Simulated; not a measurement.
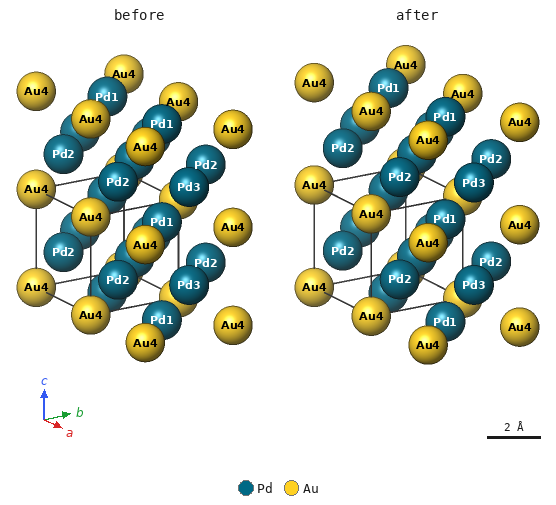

Left: a symmetric starting cell of Pd₃Au. Right: the same structure after one change, at the same scale. The picture is a spheres-only view of the cell of the calculation, repeated 2 × 1 × 2 with one cell outlined, seen from a free direction.

All numbers below come from DFT PBE, scalar-relativistic, plane waves, PAW. (plane-wave cutoff 420 eV; k-point mesh 10 × 10 × 10; occupations gaussian; smearing width 0.1 eV; no spin polarisation)

**What was changed?**

All lengths are scaled by +4.4 % (volume +13.9 %), the atoms keeping their fractional coordinates. No relaxation follows. The starting cell wasn't computed here and needn't be at equilibrium, so pressure and forces aren't due to the change alone.

**What does the change do?**

The pressure is −13.0 GPa (not all of it need come from the change, since the unchanged cell can be under pressure at this level too). All forces vanish by symmetry. Near-neighbour distances before and after: Au–Pd 2.806 → 2.930 Å, Pd–Pd 2.806 → 2.930 Å. The space group stays Pm-3m (No. 221).

Time and hardware: the PBE single point behind this (4 atoms in its input) took 6.9 s of wall time on one thread (processor not recorded). The command was `dft run input.yaml --threads 1 --pin off --max-ram 1331MiB --backend cpu --events-out ev --progress --plain --runs-dir out`. The program was a development build.
